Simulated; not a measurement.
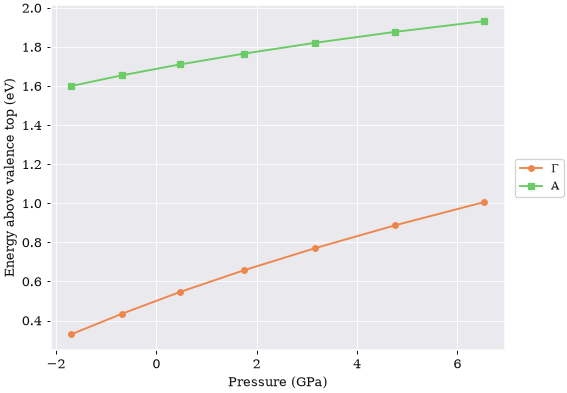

Lowest conduction level at each named k point, counted from the valence-band top at Γ.

System: wurtzite InP, space group P6_3mc, 4 atoms in the cell. The cell is scaled at fixed shape and fractional positions. At 25.73 Å³/atom, a = 4.168 Å, c = 6.840 Å (hexagonal axes). Method: PBE, built-in PAW, no spin polarisation, no spin-orbit coupling, 7×7×4 k mesh, 420 eV cutoff.

**How does each level move from −1.7 GPa to 6.5 GPa?**

Γ rises by 0.68 eV and A rises by 0.33 eV.

**Which of these conduction levels is lowest, and does that change?**

The lowest is the one at Γ, over the whole range, so among these points the gap stays direct.

**What are the pressure coefficients?**

Straight lines through the points have slopes of +82 at Γ and +40 at A (meV per GPa). The points bend away from straight lines by up to 0.03 eV, so these are means over the range.

The values:
| pressure | Γ (eV) | A (eV) | volume (Å³/atom) |
| --- | --- | --- | --- |
| −1.7 GPa | 0.33 | 1.60 | 27.27 |
| −0.7 GPa | 0.44 | 1.66 | 26.76 |
| 0.5 GPa | 0.55 | 1.71 | 26.24 |
| 1.7 GPa | 0.66 | 1.77 | 25.73 |
| 3.2 GPa | 0.77 | 1.82 | 25.21 |
| 4.8 GPa | 0.89 | 1.88 | 24.70 |
| 6.5 GPa | 1.01 | 1.93 | 24.18 |

Spin-orbit coupling is left out, which matters for In. LDA, GGA and most meta-GGA functionals understate gaps. The usual form of InP is zincblende.

Wall times with 4 atoms in the input: PBE single point (6 runs), 7 to 12 s each on one thread of Intel Xeon at 2.3 GHz; PBE band structure, 13 s on 2 threads of Arm Neoverse V1. Launch command of the longest: `dft run input.yaml --threads 2 --pin off --max-ram 5120MiB --backend cpu --events-out ev --progress --plain --runs-dir out`. Each time covers all that its run computed. The hosts were shared, and the program was a development build.
